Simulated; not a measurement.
System: CuO.

Input file:

```
crystal:
  lattice:
    - [2.1283673533, -2.1319158567, 0.1667589443]
    - [2.1283673533, 2.1319158567, 0.1667589443]
    - [-0.4083184092, 0.0, 5.1997272412]
  atoms:
    - { symbol: Cu, position: [0.0, 0.5, 0.0] }
    - { symbol: Cu, position: [0.5, 0.0, 0.5] }
    - { symbol: O, position: [0.5000490452, 0.4999509548, 0.25] }
    - { symbol: O, position: [0.4999509548, 0.5000490452, 0.75] }
basis:
  ecutwfc: 420
kpoints:
  mp_grid: { grid: [14, 14, 8] }
hamiltonian:
  xc: pbe
scf:
  occupations: { method: gaussian, width: 0.1 }
output:
  forces: true
  stress: true
  eigenvalues: true
  write_density: true
  write_potential: true
  elf: true
  volumetric_format: npy
relax:
  adjacent_minimum: "off"
  f_tol: 0.01
  max_steps: 30
  cell: { stress_tol: 0.1, fix: [volume] }
```

Run with:

```sh
dft run input.yaml --threads 1 --pin off --max-ram 2560MiB --backend cpu --events-out ev --progress --plain --runs-dir out
```

Below, planes, directions and counts refer to the conventional cell (a = 3.03 Å, b = 3.03 Å, c = 5.18 Å, α = 90.00°, β = 90.00°, γ = 89.96°).

The fields are those of the relaxed geometry.

Space group P4₂/mmc; changed on purpose from its base cell (volume × 1.06, shape and atoms relaxed); computed pressure about −7 GPa in this cell; computed without spin polarisation.

The calculation used DFT PBE, scalar-relativistic, plane waves, PAW.

Predict the valence pseudo-density and electron localisation function between the atoms.

Answer. Cu–O (1.99 Å): ρ at the midpoint is about 0.59 e/Å³; the ELF peaks at about 0.85 in the valence shell of O, 0.6 Å from its nucleus, and is about 0.20 at the midpoint: no shared electron pair shows on this line.

Metal or insulator at this level of theory?

Answer. It has no gap at the Fermi level in this calculation; for some compounds with open d or f shells that is a failure of the functional, or of the magnetic order tried, and not a property.

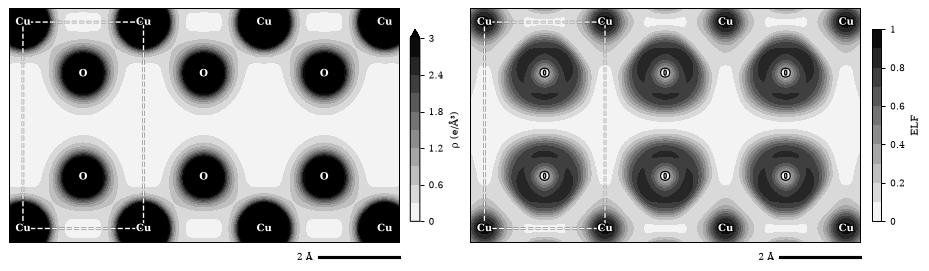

Computed valence pseudo-density and electron localisation function on the (010) plane of the conventional cell, in this order. 
